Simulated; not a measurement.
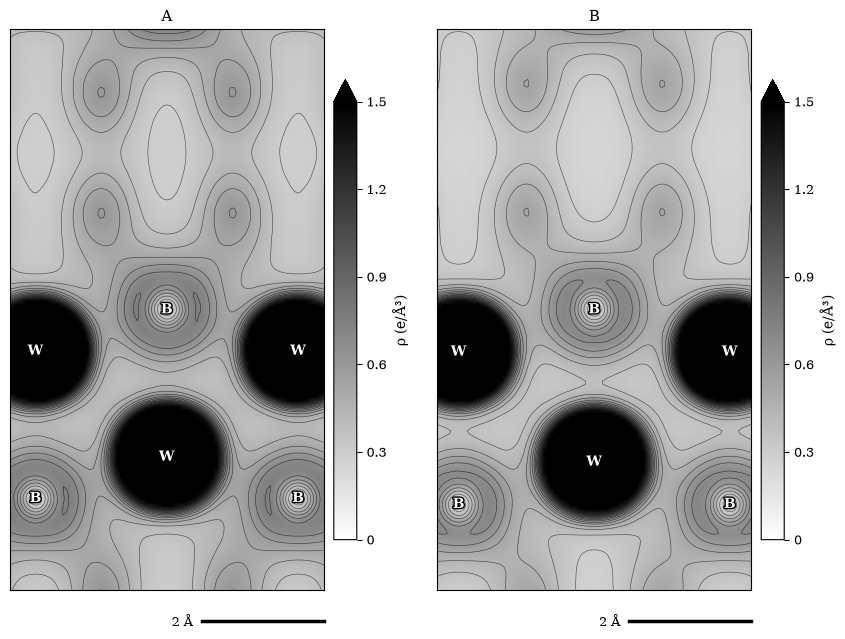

BW. The valence pseudo-density of two cells that differ in size, on the (001) plane of each (indices in the axes of the calculation cell), at one length scale and on one colour scale; one has 9.5 and the other 10.5 Å³ an atom.

Theory: DFT PBE, scalar-relativistic, plane waves, PAW.

In a PAW calculation such maps are meaningful between the atoms, not at the nuclei.

The larger cell:

```
CELL_PARAMETERS angstrom
-3.14245 3.14245 0.00000
1.57123 -1.57123 8.49409
0.00000 3.14245 0.00000
ATOMIC_POSITIONS crystal
B 0.34389 0.68777 0.00000
B 0.59389 0.18777 0.50000
B 0.90611 0.81223 0.50000
B 0.65611 0.31223 0.00000
W 0.19688 0.39375 0.00000
W 0.44688 0.89375 0.50000
W 0.05312 0.10625 0.50000
W 0.80312 0.60625 0.00000
```

The smaller cell: a = 4.305 Å, b = 8.515 Å, c = 3.044 Å, α = 100.30°, β = 45.00°, γ = 104.64°.

> Which panel shows the smaller cell, and what does the compression change?

Panel A is the smaller cell, by 9 % in volume. From the larger cell to the smaller, B–W goes from 2.33 to 2.26 Å, and the density at its midpoint from 0.51 to 0.58 e/Å³; W–W goes from 2.86 to 2.77 Å, and the density at its midpoint from 0.35 to 0.41 e/Å³; the pressure goes from 0.0 to 39 GPa.

Wall-clock times with 8 atoms in the input: PBE fixed-volume relaxation, 2.3 min; PBE single point, 3.3 min. They ran on 2 threads (processor not recorded). Launch command: `dft run input.yaml --threads 2 --pin off --max-ram 5120MiB --backend cpu --events-out ev --progress --plain --runs-dir out`. Each time covers all that its run computed. The program was a development build.
